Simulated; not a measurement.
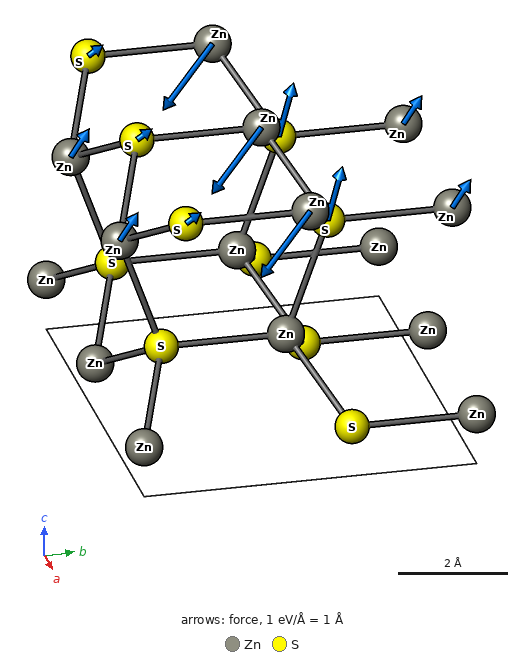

Starting geometry of a slab of composition ZnS (cut from the P6_3mc phase) with the computed forces as blue arrows. The picture is a ball-and-stick view of the cell of the calculation, outlined in the plane, without the vacuum (origin shifted), seen from a free direction.

Case: clean slab, lower planes held. The slab is the (1 0 0) face of ZnS. 8 atoms are held fixed.

Theory: DFT PBE, scalar-relativistic, plane waves, PAW. Settings: plane-wave cutoff 420 eV; k-point mesh 2 × 3 × 1; occupations gaussian; smearing width 0.05 eV; no spin polarisation; dipole correction; atoms relaxed in a fixed cell; force threshold 0.03 eV/Å; at most 70 steps.

Is this structure relaxed? If not, where do the atoms go?

Answer. It isn't relaxed: the largest force vector, on Zn atoms, is 1.58 eV/Å. The final displacements follow the starting forces only in part (cosine between the two patterns 0.79). After 4 geometry steps the energy has fallen by 0.991 eV per cell of the calculation. Largest force component left free by the constraints: 1.3 eV/Å at the start, 0.011 eV/Å at the end. The largest moves, 0.60 Å, are those of Zn atoms. Largest moves by element: Zn 0.60 Å, S 0.18 Å. The cell stays as it was. Among the contacts that change: S–Zn 2.362 → 2.221 Å, S–Zn 2.357 → 2.472 Å, S–Zn 2.357 → 2.288 Å, S–Zn 2.357 → 2.415 Å. Bond angles that change, for instance: Zn–S–Zn 109.3° → 94.7°, S–Zn–S 109.6° → 122.1°, Zn–S–Zn 109.6° → 99.0°.

Cost: a run of the PBE relaxation behind this (16 atoms in its input) needed 30 s of wall time on 4 threads of Intel Xeon 6975P-C (Granite Rapids), with a peak memory of 1.7 GiB. Launch command: `dft run input.yaml --threads 4 --pin off --max-ram 12288MiB --backend cpu --events-out ev --progress --plain --runs-dir out`. The host was shared, so the time is rough. The program was a development build.
